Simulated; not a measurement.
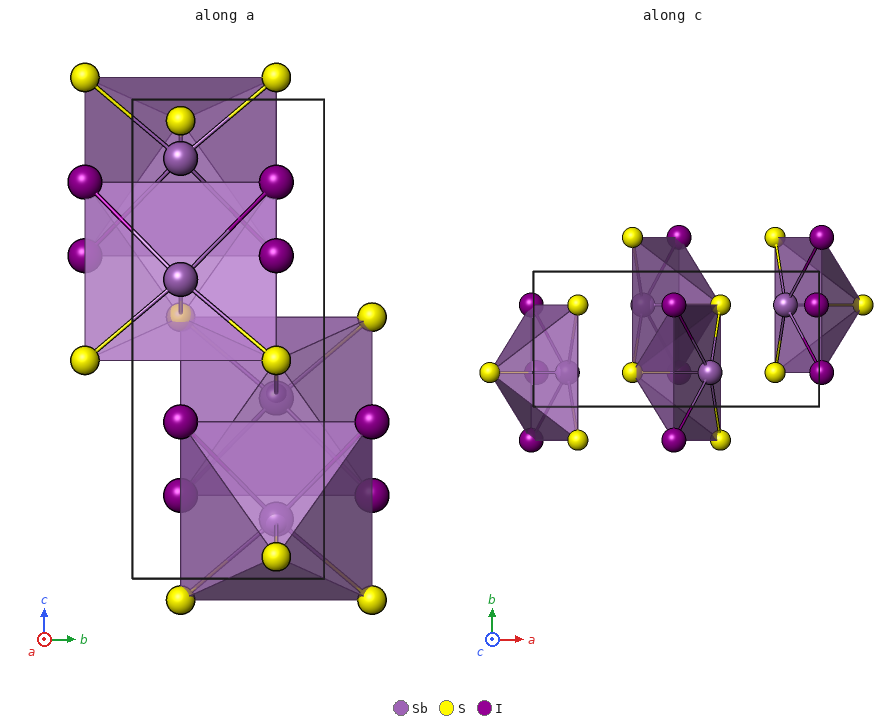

Structure drawing (polyhedral), viewed along the a axis and along the c axis. Lines trace the edges of the conventional unit cell. Some neighbours outside the box are added.

SbSI, space group Pnma (No. 62), a = 8.63 Å, b = 4.09 Å, c = 10.24 Å, α = 90.00°, β = 90.00°, γ = 90.00°.

Electronic-structure method: DFT, LDA, plane waves, PAW. Parameters: plane waves up to 420 eV, a 4×6×4 sampling of the Brillouin zone, no spin polarisation.

Classify it as metallic or gapped, with the value.

A semiconductor at this level, with a gap of 1.50 eV, indirect; the smallest direct gap is 1.63 eV.

What pressure does the calculation give for this cell?

The computed pressure is -2.0 GPa (stretched: it would shrink).

It goes back to a structure as deposited in the Crystallography Open Database. Earlier steps of the study may have refined or changed the cell and positions. It was run through an electronic-structure code as a DFT input.

The LDA single point behind this (12 atoms in its input) took 20 s on 4 threads of Arm Neoverse V2, with a peak memory of 1.4 GiB. Command: `dft run input.yaml --threads 4 --pin off --max-ram 7372MiB --backend cpu --events-out ev --progress --plain --runs-dir out`. The host was shared, and the program was a development build.
